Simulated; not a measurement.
Consider Li2VO2.

Space group P-3m1; the calculation finds a residual pressure of about −7 GPa at this fixed cell; spin-polarised. Net moment 3.0 μB in the 5-atom cell of the calculation; other magnetic orders weren't tried. The cell comes from a database of computed structures, not from a measurement.

Input

```
crystal:
  lattice:
    - [3.2301733569, 0.0, 0.0]
    - [-1.6150866784, 2.7974121857, 0.0]
    - [0.0, 0.0, 5.193099]
  atoms:
    - { symbol: Li, position: [0.33333333, 0.66666667, 0.134648] }
    - { symbol: Li, position: [0.66666667, 0.33333333, 0.865352] }
    - { symbol: V, position: [0.0, 0.0, 0.5], spin: 2.0 }
    - { symbol: O, position: [0.33333333, 0.66666667, 0.740153] }
    - { symbol: O, position: [0.66666667, 0.33333333, 0.259847] }
magnetization:
  spin_polarized: true
basis:
  ecutwfc: 500
  fft_grid_basis: typed
kpoints:
  mp_grid: { grid: [9, 9, 6] }
hamiltonian:
  xc: r2scan
  pseudopotentials: { kind: paw }
scf:
  occupations: { method: gaussian, width: 0.05 }
output:
  forces: true
  stress: true
  eigenvalues: true
  bader: true
  write_density: true
  volumetric_format: npy
  populations: true
  elf: true
```

Run with:

```sh
dft run input.yaml --threads 2 --pin off --max-ram 4096MiB --backend cpu --events-out ev --progress --plain --runs-dir out
```

The picture shows the conventional cell (a = 3.23 Å, b = 3.23 Å, c = 5.19 Å, α = 90.00°, β = 90.00°, γ = 120.00°).

Computed with DFT r2SCAN, scalar-relativistic, plane waves, PAW.

Question: What will a map of ρ − Σ ρ(atoms) show?

Answer: Li–O (1.98 Å): Δρ is +0.06 e/Å³ at the midpoint (close to a masked core, so read it with care).
- O–V (2.24 Å): Δρ is −0.03 e/Å³ at the midpoint (close to a masked core, so read it with care).
- Li–Li (2.33 Å): Δρ is −0.03 e/Å³ at the midpoint.
- Li–V (2.66 Å): Δρ is −0.04 e/Å³ at the midpoint.
- Over the whole cell, outside the masked cores, the largest gain lies at the edge of the masked core of O, and the largest loss lies at the edge of the masked core of V.
- The rearranged charge, half the integral of |Δρ|, is about 0.24 e an atom.
- Bader charges: Li +0.88, V +1.41 and O −1.58 e.

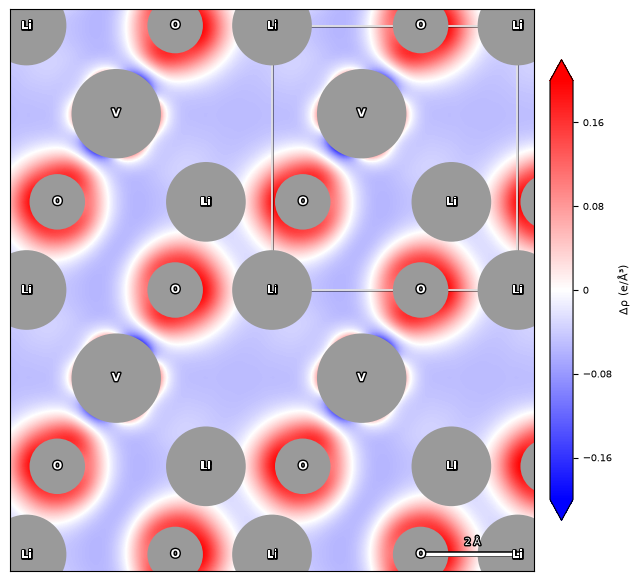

Computed deformation density: a map on the (110) plane of the conventional cell, with grey discs over the atomic cores.

Cores are masked to 0.8 Å (Li), 0.9 Å (V) and 0.6 Å (O).

Core electrons are frozen (PAW), so the fields are smoothed inside the atomic spheres.

The run behind this (5 atoms in its input) needed 1.9 min of wall time on 2 threads of AMD EPYC (Zen 3), with a peak memory of 0.57 GiB. The host was shared, and the program was a development build.
